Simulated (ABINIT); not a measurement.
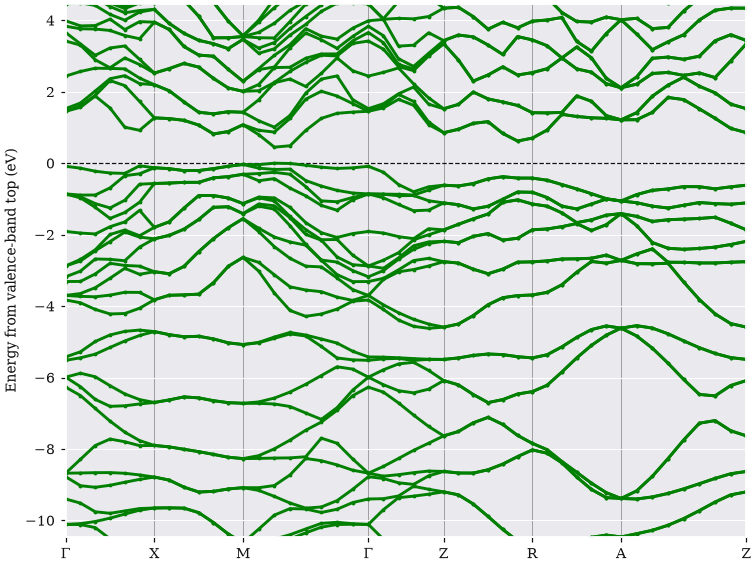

Band structure. Energies are counted from the top of the valence band. The path runs straight from each named point to the next.

What lattice type does the k path imply?

A primitive tetragonal lattice: the path Γ–X–M–Γ–Z–R–A–Z runs through the special points of its Brillouin zone.

The ABINIT input:

```
# Datasets: ground state, then fixed potential
ndtset 2

# Pseudopotentials
pp_dirpath "./"
pseudos "Ge.LDA_PW-JTH.xml"

# Structure
acell 3*1.0
rprim
    11.2060759190     0.0000000000     0.0000000000
     0.0000000000    11.2060759190     0.0000000000
     0.0000000000     0.0000000000    13.1902883499
ntypat 1
znucl 32
natom 12
typat 1 1 1 1 1 1 1 1 1 1 1 1
xred
     0.3750000000     0.1667000000     0.7500000000
     0.3333000000     0.8750000000     0.5000000000
     0.6250000000     0.8333000000     0.2500000000
     0.6667000000     0.1250000000     0.0000000000
     0.8750000000     0.3333000000     0.5000000000
     0.8333000000     0.6250000000     0.7500000000
     0.1250000000     0.6667000000     0.0000000000
     0.1667000000     0.3750000000     0.2500000000
     0.5750000000     0.4250000000     0.2500000000
     0.9250000000     0.9250000000     0.5000000000
     0.4250000000     0.5750000000     0.7500000000
     0.0750000000     0.0750000000     0.0000000000

# Plane-wave basis
ecut 22.0
pawecutdg 44.0

# Exchange and correlation
ixc 7

# Bands and occupations
occopt 3
tsmear 0.05 eV

# SCF cycle
nstep 100

# Output
iomode 3
prtwf 0
prteig 0
prtebands 0
prtden1 1

# Dataset 1
kptopt1 1
ngkpt1 3 3 2
nshiftk1 1
shiftk1 0.0 0.0 0.0
nband1 101
tolvrs1 1.0e-9

# Dataset 2: bands along G-X-M-G-Z-R-A-Z
iscf2 -2
getden2 1
nband2 107
nbdbuf2 4
tolwfr2 1.0e-11
kptopt2 -7
ndivsm2 5
prteig2 1
kptbounds2
     0.0000000000     0.0000000000     0.0000000000
     0.0000000000     0.5000000000     0.0000000000
     0.5000000000     0.5000000000     0.0000000000
     0.0000000000     0.0000000000     0.0000000000
     0.0000000000     0.0000000000     0.5000000000
     0.0000000000     0.5000000000     0.5000000000
     0.5000000000     0.5000000000     0.5000000000
     0.0000000000     0.0000000000     0.5000000000
```

System: Ge, space group P4_32_12 (No. 96), 12 atoms in the cell.

Level of theory: LDA, JTH PAW LDA v2.0, no spin polarisation, no spin-orbit coupling, 3×3×2 k mesh, 599 eV cutoff, Fermi-Dirac smearing of 0.05 eV; code ABINIT 10.8.3 (patched build).

What does the band structure say about the gap?

The material is gapped. The gap along this path is 0.45 eV and direct: both edges lie between M and Γ. Points of the k mesh that the path doesn't sample narrow it to 0.37 eV. At M the top valence band lies only 0.04 eV lower.

How much do the top valence band and the lowest conduction band disperse along the path?

The top valence band spans 1.1 eV and the lowest conduction band 1.4 eV.

What are the direct gaps at Γ, M and X?

The direct gaps are 1.54 eV at Γ, 1.11 eV at M and 1.40 eV at X.

The k mesh is coarse (spacing up to 0.45 Å⁻¹), so the values aren't converged. Spin-orbit coupling is left out, which matters for Ge. LDA, GGA and most meta-GGA functionals understate gaps. This isn't the form of Ge at room conditions, which is diamond.

Cost: the LDA band structure behind this (12 atoms in its input) needed 45 min on one thread of Arm Neoverse V2. The command was `abinit run.abi > log 2>&1`. The host was shared with other jobs.
